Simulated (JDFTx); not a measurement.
# Geometry relaxation of CuAu (part 1 of 4)

The run: geometry relaxation of CuAu (P4/mmm, 2 atoms in the cell). Method and program: Kohn-Sham DFT of a periodic cell, PBE, PseudoDojo-SR-PBE-0.5-stringent, no spin polarisation (JDFTx 1.7.0 (patched build)).

The structure derives from an entry of the Crystallography Open Database.

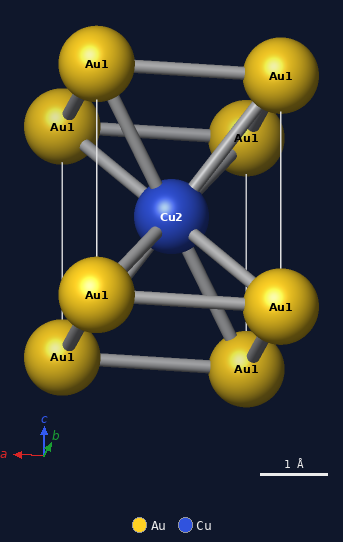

**Figure 1.** The structure as given in the input (ball-and-stick view of the cell of the calculation, seen at an oblique angle; atoms are numbered from 1 in the order of the input). An atom can appear more than once, as a periodic image. Near neighbours in the periodic cell (some may lie outside the picture): Au has 4 Au at 2.81 Å and 8 Cu at 2.71 Å; Cu has 8 Au at 2.71 Å and 4 Cu at 2.81 Å.

Results in brief:

```json
{"quantity": "outcome", "value": "converged"}
{"quantity": "space group (tolerance 0.01 Å)", "value": "P4/mmm (123)"}
{"quantity": "electrons treated", "value": "38"}
{"quantity": "free energy", "value": "−8882.6536 eV"}
{"quantity": "Fermi energy", "value": "18.841 eV"}
{"quantity": "gap on the k-point mesh", "value": "none (metallic)"}
{"quantity": "pressure", "value": "0.01 GPa"}
{"quantity": "final volume", "value": "29.32 Å³"}
{"quantity": "largest force (length of the vector) at the end", "value": "under 0.001 eV/Å"}
{"quantity": "final cell", "value": "a = 3.048 Å, b = 3.048 Å, c = 3.156 Å, α = 90.00°, β = 90.00°, γ = 90.00°"}
{"quantity": "hardware", "value": "1 thread of Arm Neoverse V2, 24 GiB of memory available, shared host"}
```

Notes:

Points of doubt noted for this run: coarse mesh. Spin–orbit coupling is left out, which matters for Au. The k-point mesh may be coarse for a cell of this size, so the results may not be converged.

Input:
```
lattice \
    5.3115466753     0.0000000000     0.0000000000 \
    0.0000000000     5.3115466753     0.0000000000 \
    0.0000000000     0.0000000000     6.9636407692
coords-type Lattice
ion Au     0.0000000000     0.0000000000     0.0000000000 1
ion Cu     0.5000000000     0.5000000000     0.5000000000 1

ion-species pseudo/Au.upf
ion-species pseudo/Cu.upf
elec-cutoff 52 416
elec-ex-corr gga-PBE
kpoint-folding 4 4 4
elec-smearing Fermi 0.0018374661
elec-n-bands 26
electronic-SCF nIterations 100 energyDiffThreshold 1e-09
electronic-minimize nIterations 30 energyDiffThreshold 1e-7
forces-output-coords Cartesian
lattice-minimize nIterations 40 energyDiffThreshold 1e-6

dump-name run.$VAR
dump End Ecomponents EigStats BandEigs Kpoints Forces Stress
```

Launched with:
```bash
jdftx -c 1 -i CuAu.in -o CuAu.out
```

The program's output:
```
*************** JDFTx 1.7.0 (patched build) ***************

Input parsed successfully to the following command list (including defaults):
[... the input with its defaults ...]

---------- Setting up symmetries ----------

Found 16 point-group symmetries of the bravais lattice
Found 16 space-group symmetries with basis
Applied RMS atom displacement 0 bohrs to make symmetries exact.

---------- Initializing the Grid ----------
R =
[      5.31155            0            0  ]
[            0      5.31155            0  ]
[            0            0      6.96364  ]
unit cell volume = 196.462
G =
[    1.18293          0          0  ]
[          0    1.18293          0  ]
[          0          0   0.902285  ]
Minimum fftbox size, Smin = [  52  52  64  ]
Chosen fftbox size, S = [  54  54  64  ]

---------- Initializing tighter grid for wavefunction operations ----------
R =
[      5.31155            0            0  ]
[            0      5.31155            0  ]
[            0            0      6.96364  ]
unit cell volume = 196.462
G =
[    1.18293          0          0  ]
[          0    1.18293          0  ]
[          0          0   0.902285  ]
Minimum fftbox size, Smin = [  36  36  48  ]
Chosen fftbox size, S = [  36  36  48  ]

---------- Exchange Correlation functional ----------
Initalized PBE GGA exchange.
Initalized PBE GGA correlation.

---------- Setting up pseudopotentials ----------
Width of ionic core gaussian charges (only for fluid interactions / plotting) set to 0

Reading pseudopotential file 'pseudo/Au.upf':
  'Au' pseudopotential, 'PBE' functional
  Generated using ONCVPSP code by D. R. Hamann
  19 valence electrons, 4 orbitals, 7 projectors, 1001 radial grid points, with lMax = 3
    5S    l: 0   occupation:  2.0   eigenvalue: -3.982491
    5P    l: 1   occupation:  6.0   eigenvalue: -2.196962
    5D    l: 2   occupation: 10.0   eigenvalue: -0.252734
    6S    l: 0   occupation:  1.0   eigenvalue: -0.211760
  Core radius for overlap checks: 1.57 bohrs.

Reading pseudopotential file 'pseudo/Cu.upf':
  'Cu' pseudopotential, 'PBE' functional
  Generated using ONCVPSP code by D. R. Hamann
  19 valence electrons, 4 orbitals, 6 projectors, 1001 radial grid points, with lMax = 2
    3S    l: 0   occupation:  2.0   eigenvalue: -4.215294
    3P    l: 1   occupation:  6.0   eigenvalue: -2.651240
    3D    l: 2   occupation: 10.0   eigenvalue: -0.185165
    4S    l: 0   occupation:  1.0   eigenvalue: -0.169411
  Core radius for overlap checks: 1.55 bohrs.

Initialized 2 species with 2 total atoms.

Folded 1 k-points by 4x4x4 to 64 k-points.

---------- Setting up k-points, bands, fillings ----------
Reduced to 18 k-points under symmetry.
Computing the number of bands and number of electrons
Calculating initial fillings.
nElectrons:  38.000000   nBands: 26   nStates: 18

----- Setting up reduced wavefunction bases (one per k-point) -----
average nbasis = 3521.047 , ideal nbasis = 3518.661

---------- Setting up ewald sum ----------
Optimum gaussian width for ewald sums = 2.066163 bohr.
Real space sum over 1089 unit cells with max indices [  5  5  4  ]
Reciprocal space sum over 1815 terms with max indices [  5  5  7  ]

---------- Allocating electronic variables ----------
Initializing wave functions:  linear combination of atomic orbitals
Note: number of bands (26) exceeds available atomic orbitals (20)
Au pseudo-atom occupations:   s ( 2 1 )  p ( 6 )  d ( 10 )
Cu pseudo-atom occupations:   s ( 2 1 )  p ( 6 )  d ( 10 )
	FillingsUpdate:  mu: +0.689734422  nElectrons: 38.000000
LCAOMinimize: Iter:   0  F: -326.3560374410622558  |grad|_K:  3.786e-03  alpha:  1.000e+00
	FillingsUpdate:  mu: +0.728706770  nElectrons: 38.000000
LCAOMinimize: Iter:   1  F: -326.3809542245221564  |grad|_K:  2.084e-03  alpha:  4.674e-01  linmin:  6.454e-02  cgtest: -7.391e-01
	FillingsUpdate:  mu: +0.725725346  nElectrons: 38.000000
[... 13 lines of inner loops ...]
LCAOMinimize: Iter:   7  F: -326.3877348910968976  |grad|_K:  2.661e-06  alpha:  4.675e-01  linmin: -1.440e-05  cgtest:  4.946e-02
	FillingsUpdate:  mu: +0.717506550  nElectrons: 38.000000
LCAOMinimize: Iter:   8  F: -326.3877349080678982  |grad|_K:  4.039e-07  alpha:  3.938e-01  linmin:  3.484e-04  cgtest: -5.348e-02
LCAOMinimize: Converged (|Delta F|<1.000000e-06 for 2 iters).

--------- Lattice Minimization ---------

-------- Electronic minimization -----------
Will mix electronic density at each iteration.
	FillingsUpdate:  mu: +0.717506550  nElectrons: 38.000000
	FillingsUpdate:  mu: +0.703283238  nElectrons: 38.000000
SCF: Cycle:  0   F: -326.426668581575598   dF: -3.893e-02   |Residual|: 4.330e-02   |deigs|: 8.435e-02
	FillingsUpdate:  mu: +0.704107138  nElectrons: 38.000000
SCF: Cycle:  1   F: -326.427173955251988   dF: -5.054e-04   |Residual|: 1.920e-02   |deigs|: 7.004e-03
	FillingsUpdate:  mu: +0.703979880  nElectrons: 38.000000
SCF: Cycle:  2   F: -326.427128258521464   dF: +4.570e-05   |Residual|: 1.239e-02   |deigs|: 2.651e-03
	FillingsUpdate:  mu: +0.703674875  nElectrons: 38.000000
SCF: Cycle:  3   F: -326.427286369099363   dF: -1.581e-04   |Residual|: 2.634e-03   |deigs|: 1.724e-03
	FillingsUpdate:  mu: +0.703506422  nElectrons: 38.000000
SCF: Cycle:  4   F: -326.427291661472736   dF: -5.292e-06   |Residual|: 1.074e-03   |deigs|: 4.220e-04
	FillingsUpdate:  mu: +0.703529901  nElectrons: 38.000000
SCF: Cycle:  5   F: -326.427291859572165   dF: -1.981e-07   |Residual|: 2.455e-04   |deigs|: 6.067e-05
	FillingsUpdate:  mu: +0.703511539  nElectrons: 38.000000
SCF: Cycle:  6   F: -326.427291921746360   dF: -6.217e-08   |Residual|: 9.699e-05   |deigs|: 3.747e-05
	FillingsUpdate:  mu: +0.703519395  nElectrons: 38.000000
SCF: Cycle:  7   F: -326.427291933002834   dF: -1.126e-08   |Residual|: 2.912e-05   |deigs|: 2.175e-05
	FillingsUpdate:  mu: +0.703518821  nElectrons: 38.000000
SCF: Cycle:  8   F: -326.427291935761502   dF: -2.759e-09   |Residual|: 7.286e-06   |deigs|: 1.545e-05
	FillingsUpdate:  mu: +0.703519166  nElectrons: 38.000000
SCF: Cycle:  9   F: -326.427291936475228   dF: -7.137e-10   |Residual|: 4.447e-06   |deigs|: 1.201e-05
	FillingsUpdate:  mu: +0.703519224  nElectrons: 38.000000
SCF: Cycle: 10   F: -326.427291936702431   dF: -2.272e-10   |Residual|: 2.272e-06   |deigs|: 9.780e-06
SCF: Converged (|Delta E|<1.000000e-09 for 2 iters).

Setting wave functions to eigenvectors of Hamiltonian
# Lattice vectors:
R =
[      5.31155            0            0  ]
[            0      5.31155            0  ]
[            0            0      6.96364  ]
unit cell volume = 196.462

# Strain tensor in Cartesian coordinates:
[            0            0            0  ]
[            0            0            0  ]
[            0            0            0  ]

# Stress tensor in Cartesian coordinates [Eh/a0^3]:
[ -0.000206906            0            0  ]
[            0 -0.000206906            0  ]
[            0            0 -5.87568e-05  ]

# Ionic positions in lattice coordinates:
ion Au   0.000000000000000   0.000000000000000   0.000000000000000 1
ion Cu   0.500000000000000   0.500000000000000   0.500000000000000 1

# Forces in Cartesian coordinates:
force Au  -0.000000000000000   0.000000000000000   0.000000000000000 1
force Cu   0.000000000000000   0.000000000000000   0.000000000000000 1

# Energy components:
   Eewald =     -225.9651395093409292
       EH =       88.2004497125019071
     Eloc =     -254.6042867238174949
      Enl =      -33.8650640909254221
      Exc =      -50.2068899644951117
 Exc_core =       15.0682176633378049
       KE =      134.9456125481488584
-------------------------------------
     Etot =     -326.4271003645904443
       TS =        0.0001915721119867
-------------------------------------
        F =     -326.4272919367024315

LatticeMinimize: Iter:   0  F: -326.427291936702431  |grad|_K:  1.009e-02

#--- Lowdin population analysis ---
# oxidation-state Au +0.160
# oxidation-state Cu +0.211

-------- Electronic minimization -----------
Will mix electronic density at each iteration.
	FillingsUpdate:  mu: +0.703519224  nElectrons: 38.000000
	FillingsUpdate:  mu: +0.700606998  nElectrons: 38.000000
SCF: Cycle:  0   F: -326.427388285834922   dF: -4.470e-06   |Residual|: 1.044e-03   |deigs|: 2.544e-05
	FillingsUpdate:  mu: +0.700738049  nElectrons: 38.000000
SCF: Cycle:  1   F: -326.427389074251209   dF: -7.884e-07   |Residual|: 3.260e-04   |deigs|: 2.339e-04
	FillingsUpdate:  mu: +0.700752849  nElectrons: 38.000000
SCF: Cycle:  2   F: -326.427389226543880   dF: -1.523e-07   |Residual|: 2.055e-04   |deigs|: 8.024e-05
	FillingsUpdate:  mu: +0.700750536  nElectrons: 38.000000
SCF: Cycle:  3   F: -326.427389285792572   dF: -5.925e-08   |Residual|: 4.202e-05   |deigs|: 3.126e-05
	FillingsUpdate:  mu: +0.700746736  nElectrons: 38.000000
SCF: Cycle:  4   F: -326.427389286545349   dF: -7.528e-10   |Residual|: 1.269e-05   |deigs|: 6.537e-06
	FillingsUpdate:  mu: +0.700749105  nElectrons: 38.000000
SCF: Cycle:  5   F: -326.427389286843777   dF: -2.984e-10   |Residual|: 6.940e-06   |deigs|: 4.014e-06
SCF: Converged (|Delta E|<1.000000e-09 for 2 iters).

Setting wave functions to eigenvectors of Hamiltonian
LatticeMinimize: 	Wolfe criterion not satisfied: alpha: 1  (E-E0)/|gdotd0|: -0.956944  gdotd/gdotd0: 0.916672 (taking cubic step)

-------- Electronic minimization -----------
Will mix electronic density at each iteration.
	FillingsUpdate:  mu: +0.700749105  nElectrons: 38.000000
	FillingsUpdate:  mu: +0.694934990  nElectrons: 38.000000
SCF: Cycle:  0   F: -326.427553501799025   dF: -1.698e-05   |Residual|: 2.284e-03   |deigs|: 9.870e-06
	FillingsUpdate:  mu: +0.695205430  nElectrons: 38.000000
SCF: Cycle:  1   F: -326.427556715139133   dF: -3.213e-06   |Residual|: 8.812e-04   |deigs|: 5.142e-04
	FillingsUpdate:  mu: +0.695227656  nElectrons: 38.000000
SCF: Cycle:  2   F: -326.427557824872622   dF: -1.110e-06   |Residual|: 3.784e-04   |deigs|: 1.976e-04
	FillingsUpdate:  mu: +0.695219658  nElectrons: 38.000000
SCF: Cycle:  3   F: -326.427558037888275   dF: -2.130e-07   |Residual|: 8.385e-05   |deigs|: 6.023e-05
	FillingsUpdate:  mu: +0.695214673  nElectrons: 38.000000
SCF: Cycle:  4   F: -326.427558040828160   dF: -2.940e-09   |Residual|: 1.960e-05   |deigs|: 9.406e-06
	FillingsUpdate:  mu: +0.695218006  nElectrons: 38.000000
SCF: Cycle:  5   F: -326.427558041672967   dF: -8.448e-10   |Residual|: 1.018e-05   |deigs|: 4.183e-06
	FillingsUpdate:  mu: +0.695217391  nElectrons: 38.000000
SCF: Cycle:  6   F: -326.427558041781992   dF: -1.090e-10   |Residual|: 2.672e-06   |deigs|: 1.384e-06
SCF: Converged (|Delta E|<1.000000e-09 for 2 iters).

Setting wave functions to eigenvectors of Hamiltonian
# Lattice vectors:
R =
[      5.33073            0            0  ]
[            0      5.33073            0  ]
[            0            0      6.97078  ]
unit cell volume = 198.086

# Strain tensor in Cartesian coordinates:
[   0.00361135            0            0  ]
[            0   0.00361135            0  ]
[            0            0   0.00102495  ]

# Stress tensor in Cartesian coordinates [Eh/a0^3]:
[ -0.000156938            0            0  ]
[            0 -0.000156938            0  ]
[            0            0 -1.60425e-05  ]

# Ionic positions in lattice coordinates:
ion Au   0.000000000000000   0.000000000000000   0.000000000000000 1
ion Cu   0.500000000000000   0.500000000000000   0.500000000000000 1

# Forces in Cartesian coordinates:
force Au   0.000000000000000  -0.000000000000000   0.000000000000000 1
force Cu  -0.000000000000000  -0.000000000000000   0.000000000000000 1

# Energy components:
   Eewald =     -225.3452310087320711
       EH =       88.5693210623422829
     Eloc =     -255.5875808853102171
      Enl =      -33.8681617261478038
      Exc =      -50.2014130431187979
 Exc_core =       15.0682173741088068
       KE =      134.9374744214494228
-------------------------------------
     Etot =     -326.4273738054083651
       TS =        0.0001842363736273
-------------------------------------
        F =     -326.4275580417819924

LatticeMinimize: Iter:   1  F: -326.427558041781992  |grad|_K:  7.582e-03  alpha:  3.000e+00  linmin: -9.921e-01

#--- Lowdin population analysis ---
# oxidation-state Au +0.158
# oxidation-state Cu +0.212

-------- Electronic minimization -----------
Will mix electronic density at each iteration.
	FillingsUpdate:  mu: +0.695217391  nElectrons: 38.000000
	FillingsUpdate:  mu: +0.674362507  nElectrons: 38.000000
SCF: Cycle:  0   F: -326.427866515963160   dF: -2.282e-04   |Residual|: 8.043e-03   |deigs|: 1.072e-04
	FillingsUpdate:  mu: +0.675297547  nElectrons: 38.000000
SCF: Cycle:  1   F: -326.427907732662845   dF: -4.122e-05   |Residual|: 3.092e-03   |deigs|: 1.807e-03
	FillingsUpdate:  mu: +0.675418898  nElectrons: 38.000000
SCF: Cycle:  2   F: -326.427920991913822   dF: -1.326e-05   |Residual|: 1.246e-03   |deigs|: 6.850e-04
	FillingsUpdate:  mu: +0.675378030  nElectrons: 38.000000
SCF: Cycle:  3   F: -326.427923183085795   dF: -2.191e-06   |Residual|: 3.281e-04   |deigs|: 2.001e-04
	FillingsUpdate:  mu: +0.675365273  nElectrons: 38.000000
SCF: Cycle:  4   F: -326.427923224710867   dF: -4.163e-08   |Residual|: 6.673e-05   |deigs|: 3.385e-05
	FillingsUpdate:  mu: +0.675377152  nElectrons: 38.000000
SCF: Cycle:  5   F: -326.427923234683021   dF: -9.972e-09   |Residual|: 3.287e-05   |deigs|: 1.389e-05
	FillingsUpdate:  mu: +0.675374722  nElectrons: 38.000000
SCF: Cycle:  6   F: -326.427923236175218   dF: -1.492e-09   |Residual|: 5.908e-06   |deigs|: 3.302e-06
	FillingsUpdate:  mu: +0.675374892  nElectrons: 38.000000
SCF: Cycle:  7   F: -326.427923236556808   dF: -3.816e-10   |Residual|: 4.179e-06   |deigs|: 3.486e-07
	FillingsUpdate:  mu: +0.675374431  nElectrons: 38.000000
SCF: Cycle:  8   F: -326.427923236680044   dF: -1.232e-10   |Residual|: 1.985e-06   |deigs|: 6.369e-07
SCF: Converged (|Delta E|<1.000000e-09 for 2 iters).

Setting wave functions to eigenvectors of Hamiltonian
# Lattice vectors:
R =
[      5.38054            0            0  ]
[            0      5.38054            0  ]
[            0            0      6.97614  ]
unit cell volume = 201.961

# Strain tensor in Cartesian coordinates:
[     0.012989            0            0  ]
[            0     0.012989            0  ]
[            0            0   0.00179505  ]

# Stress tensor in Cartesian coordinates [Eh/a0^3]:
[  -4.3525e-05            0            0  ]
[            0  -4.3525e-05            0  ]
[            0            0  7.31051e-05  ]

# Ionic positions in lattice coordinates:
ion Au   0.000000000000000   0.000000000000000   0.000000000000000 1
ion Cu   0.500000000000000   0.500000000000000   0.500000000000000 1

# Forces in Cartesian coordinates:
force Au   0.000000000000000  -0.000000000000000   0.000000000000000 1
force Cu   0.000000000000000   0.000000000000000   0.000000000000000 1

# Energy components:
   Eewald =     -223.8931612261736461
       EH =       89.4383897662664964
     Eloc =     -257.8965187650424582
      Enl =      -33.8753323931579047
      Exc =      -50.1888573400992186
 Exc_core =       15.0682167527850179
       KE =      134.9195049007783496
-------------------------------------
     Etot =     -326.4277583046433620
       TS =        0.0001649320366912
-------------------------------------
        F =     -326.4279232366800443

LatticeMinimize: Iter:   2  F: -326.427923236680044  |grad|_K:  3.320e-03  alpha:  1.000e+00  linmin: -5.985e-01

#--- Lowdin population analysis ---
# oxidation-state Au +0.151
# oxidation-state Cu +0.215

-------- Electronic minimization -----------
Will mix electronic density at each iteration.
	FillingsUpdate:  mu: +0.675374431  nElectrons: 38.000000
	FillingsUpdate:  mu: +0.673034268  nElectrons: 38.000000
SCF: Cycle:  0   F: -326.428033258276173   dF: -5.133e-05   |Residual|: 1.513e-03   |deigs|: 3.172e-05
	FillingsUpdate:  mu: +0.673212659  nElectrons: 38.000000
SCF: Cycle:  1   F: -326.428034764674692   dF: -1.506e-06   |Residual|: 1.147e-03   |deigs|: 3.364e-04
	FillingsUpdate:  mu: +0.673184565  nElectrons: 38.000000
SCF: Cycle:  2   F: -326.428036363464741   dF: -1.599e-06   |Residual|: 3.633e-04   |deigs|: 1.846e-04
	FillingsUpdate:  mu: +0.673194785  nElectrons: 38.000000
SCF: Cycle:  3   F: -326.428036402854389   dF: -3.939e-08   |Residual|: 9.278e-05   |deigs|: 1.327e-05
	FillingsUpdate:  mu: +0.673195069  nElectrons: 38.000000
SCF: Cycle:  4   F: -326.428036409808385   dF: -6.954e-09   |Residual|: 2.970e-05   |deigs|: 9.796e-06
	FillingsUpdate:  mu: +0.673194476  nElectrons: 38.000000
SCF: Cycle:  5   F: -326.428036410596292   dF: -7.879e-10   |Residual|: 3.399e-06   |deigs|: 3.164e-06
	FillingsUpdate:  mu: +0.673194595  nElectrons: 38.000000
SCF: Cycle:  6   F: -326.428036410785239   dF: -1.889e-10   |Residual|: 4.278e-06   |deigs|: 5.150e-07
SCF: Converged (|Delta E|<1.000000e-09 for 2 iters).

Setting wave functions to eigenvectors of Hamiltonian
# Lattice vectors:
R =
[      5.39596            0            0  ]
[            0      5.39596            0  ]
[            0            0      6.94183  ]
unit cell volume = 202.121

# Strain tensor in Cartesian coordinates:
[    0.0158928            0            0  ]
[            0    0.0158928            0  ]
[            0            0  -0.00313277  ]

# Stress tensor in Cartesian coordinates [Eh/a0^3]:
[ -3.16601e-05            0            0  ]
[            0 -3.16601e-05            0  ]
[            0            0  6.64349e-05  ]

# Ionic positions in lattice coordinates:
ion Au   0.000000000000000   0.000000000000000   0.000000000000000 1
ion Cu   0.500000000000000   0.500000000000000   0.500000000000000 1

# Forces in Cartesian coordinates:
force Au  -0.000000000000000   0.000000000000000   0.000000000000000 1
force Cu   0.000000000000000   0.000000000000000   0.000000000000000 1

# Energy components:
   Eewald =     -223.8324004138795544
       EH =       89.4739546652086091
     Eloc =     -257.9918458432643433
      Enl =      -33.8751477675831225
      Exc =      -50.1881206427709401
 Exc_core =       15.0682165320096804
       KE =      134.9174639933358719
```
